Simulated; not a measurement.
Single-point calculation of ZrO$_{2}$ (part 1 of 3)

- system: ZrO$_{2}$ (slab, 12 atoms in the cell)
- method: DFT PBE, scalar-relativistic, plane waves, PAW, no spin polarisation

The structure derives from an entry of the Crystallography Open Database. It belongs to a series of runs on one base structure; here: vacuum: 5. Figures and captions count atoms from 1; the log counts them from 0 in places.

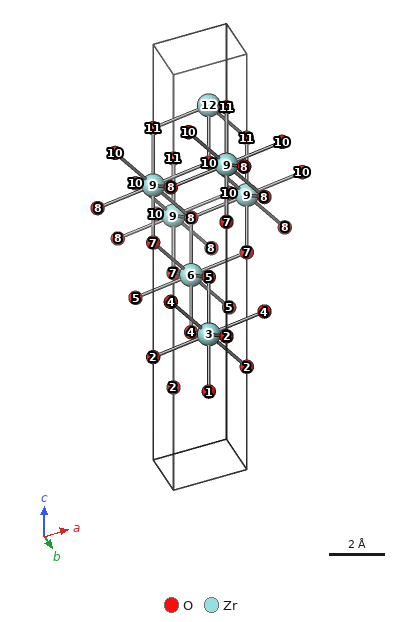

Figure 1. The structure as given in the input (ball-and-stick view of the cell of the calculation, seen at an oblique angle; bonded neighbours outside the cell are drawn too; atoms are numbered from 1 in the order of the input). An atom can appear more than once, as a periodic image. Near neighbours in the periodic cell (some may lie outside the picture): O has 1 Zr at 2.22 Å; O has 3 Zr at 2.22 Å; Zr has 8 O at 2.22 Å; O has 4 Zr at 2.22 Å; Zr has 4 O at 2.22 Å.

## The input
```yaml
crystal:
  lattice:
    - [3.6174143208, 0.0, 0.0]
    - [-1.8087071604, 3.1327726978, 0.0]
    - [0.0, 0.0, 16.0760240927]
  atoms:
    - { symbol: O, position: [0.6666666667, 0.3333333333, 0.1555110882] }
    - { symbol: O, position: [0.0, 0.0, 0.247374798] }
    - { symbol: Zr, position: [0.6666666667, 0.3333333333, 0.2933066529] }
    - { symbol: O, position: [0.3333333333, 0.6666666667, 0.3392385078] }
    - { symbol: O, position: [0.6666666667, 0.3333333333, 0.4311022176] }
    - { symbol: Zr, position: [0.3333333333, 0.6666666667, 0.4770340725] }
    - { symbol: O, position: [0.0, 0.0, 0.5229659275] }
    - { symbol: O, position: [0.3333333333, 0.6666666667, 0.6148296373] }
    - { symbol: Zr, position: [0.0, 0.0, 0.6607614922] }
    - { symbol: O, position: [0.6666666667, 0.3333333333, 0.7066933471] }
    - { symbol: O, position: [0.0, 0.0, 0.7985570569] }
    - { symbol: Zr, position: [0.6666666667, 0.3333333333, 0.8444889118] }
basis:
  ecutwfc: 420
kpoints:
  mp_grid: { grid: [9, 9, 1] }
hamiltonian:
  xc: pbe
scf:
  occupations: { method: gaussian, width: 0.05 }
output:
  forces: true
  stress: true
  eigenvalues: true
efield:
  axis: 3
  dipole_correction: true
  ramp_width: 0.04
```

Launched with:
```bash
dft run input.yaml --threads 1 --pin off --max-ram 2560MiB --backend cpu --events-out ev --progress --plain --runs-dir out
```

## Log
```
Engine: dft, x86_64-unknown-linux-gnu
Pseudopotentials: kind: paw
Pseudopotential: O, paw, valence charge 6, recommended cutoff 420 eV (normal), O.paw
Pseudopotential: Zr, paw, valence charge 12, recommended cutoff 420 eV (normal), Zr.paw
Functional definition: PBE
  parameter kappa = 0.804
  parameter beta = 0.06672455060314922
  exchange = pbe_x(kappa = kappa, mu = beta*pi^2/3)
  correlation = pbe_c(beta = beta)
Crystal: 12 atoms, lattice volume = 182.182 Å³
Basis set: ecut = 420 eV, 3509 PW (Γ), exchange–correlation on 50×50×216 points (8 copies of the dense FFT grid, shifted against one another)
Bands: 60, of which v1, the nominal top of the filled ones, is band 48 counted from 1 (47 counted from 0)
Symmetry: 6 space group operations
Space group: P3m1 (ITA 156), of the structure as read, at distance tolerance 5.7e-5 Å
k-points: 12 of 81 (time reversal used)
Non-local potential: O, projectors of the file, l = 0: 2, l = 1: 2, l = 2: 1
Non-local potential: Zr, projectors of the file, l = 0: 3, l = 1: 2, l = 2: 2, l = 3: 2
PAW form: soft (Blöchl's): semilocal exchange-correlation on the pseudo side does not see the compensation charge
PAW one-centre angular grid: O, 110 points (default); XC on 64 Gauss nodes
PAW one-centre angular grid: Zr, 590 points (default); XC on 64 Gauss nodes
Initial density: superposition of atomic densities (neutral atoms: chi_scale 0, normalization atom), corrected by the library's trained network
Initial wavefunctions: pseudopotential atomic-orbital guess
Functional: x = pbe(κ = 0.804, μ = 0.2195149727645171), c = pbe(β = 0.06672455060314922)
```

Cost: the PBE single point behind this (12 atoms in its input) took 2.3 min of wall time on one thread of Intel Xeon at 2.7 GHz, with a peak memory of 0.61 GiB. The host was shared with other jobs. The program was a development build.
